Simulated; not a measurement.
**A Fermi-surface study of TaNi3 (Fmmm)**

The calculation's input:

```yaml
crystal:
  lattice:
    - [0.0, 2.55114816, 3.70454433]
    - [2.54638971, 0.0, 3.70454433]
    - [2.54638971, 2.55114816, 0.0]
  atoms:
    - { symbol: Ta, position: [0.0, 0.0, 0.0] }
    - { symbol: Ni, position: [0.5, 0.5, 0.5] }
    - { symbol: Ni, position: [0.25, 0.25, 0.25] }
    - { symbol: Ni, position: [0.75, 0.75, 0.75] }
basis:
  ecutwfc: 420
kpoints:
  mp_grid: { grid: [12, 12, 12] }
hamiltonian:
  xc: pbe
scf:
  occupations: { method: gaussian, width: 0.05 }
output:
  forces: true
  eigenvalues: true
  eigenstates:
    nscf_kmesh: { grid: [18, 18, 18] }
    top_band: c6
    de_dk: true
    localisation: true
  stress: true
checkpoint:
  write: ck
  compress: false
  write_wavefunctions: false
  write_every: 100000
```

Command:

```sh
dft run input.yaml --threads 1 --pin off --max-ram 3072MiB --backend cpu --events-out ev --progress --plain --runs-dir out
```

Computed with DFT PBE, scalar-relativistic, plane waves, PAW; levels and slopes on a dense k mesh at the converged density. No spin polarisation. The levels come from a k mesh of 18×18×18 points. Cell and positions as given, without relaxation (residual pressure 7 GPa). The cell comes from a database of computed structures, not from a measurement.

Part 1: The sheets

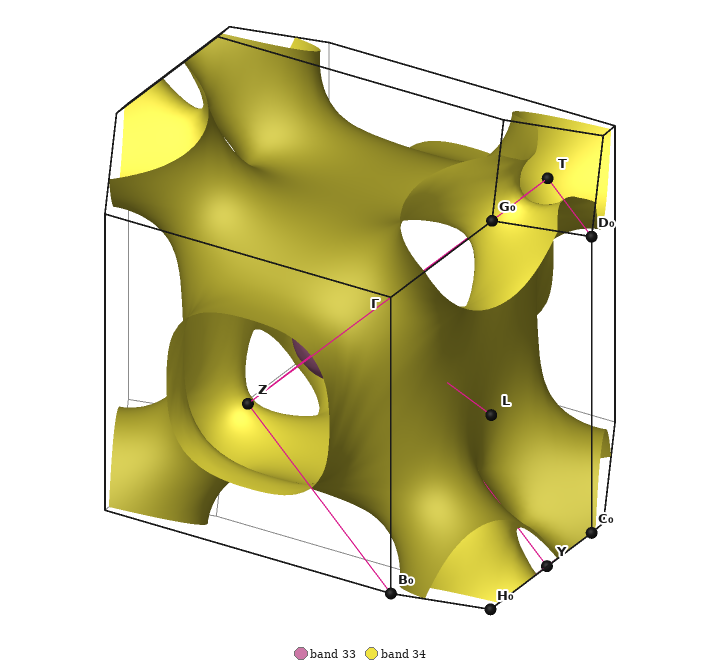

The figure shows the computed Fermi surface of this crystal. Each colour is one band. The brighter face of a sheet looks towards empty states.

> Summarise the topology of this Fermi surface.

Two bands cross the Fermi level; this is a three-dimensional metal.

Band 33: one hole pocket centred at Γ (1.8 % of the zone).
Band 34: an open network that joins neighbouring zones in all directions (the band is filled at L and empty at Γ, T, Z and Y).

> How large are the density of states and the plasma frequency?

The density of states at the Fermi level is 1.5 states/eV per primitive cell. The intraband plasma frequencies along the cartesian axes x, y and z of the cell as given are 4.3, 4.2 and 3.7 eV.

Part 2: Weight on the atoms

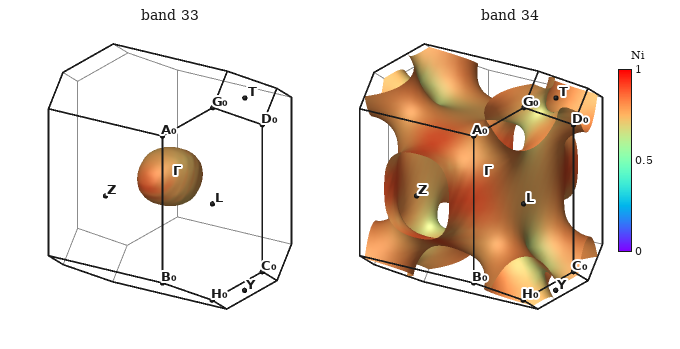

Fermi surface of this crystal, coloured by the weight of the states on Ni (Voronoi cells).

> On which elements do the states at the Fermi level lie?

Band 33 and band 34: Ni (77 %) and Ta (23 %).

Part 3: Cuts and bands

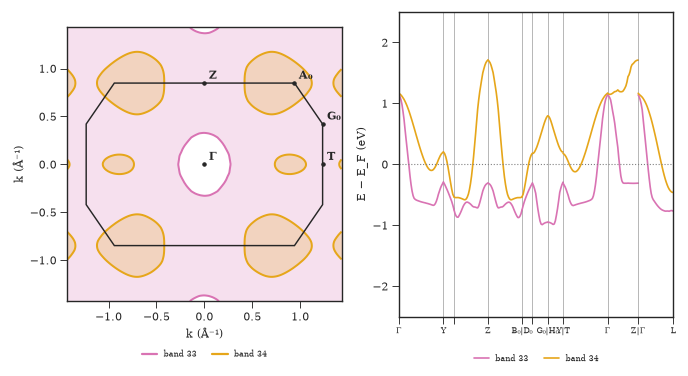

This crystal: cut through the Fermi surface in the plane through Γ, T and Z, filled states shaded, and the bands that cross the Fermi level.

> Give each band's level at the labelled points, in eV from the Fermi level.

| band | Γ | T | Z | Y | L |
| --- | --- | --- | --- | --- | --- |
| band 33 | +1.14 | −0.31 | −0.31 | −0.29 | −0.77 |
| band 34 | +1.17 | +0.18 | +1.71 | +0.20 | −0.46 |

Negative values are filled states.

Spin-orbit coupling is left out; with Ta it can split, shift or remove sheets. A magnetic state wasn't tried and may lie lower. The mesh is coarse (steps of 0.11 Å⁻¹). Necks and pockets thinner than about two mesh steps aren't resolved, so separate pockets may in truth be joined.

Time for the whole run: 110 s on 1 thread of Arm Neoverse V1 (shared host), peak memory 0.93 GiB.
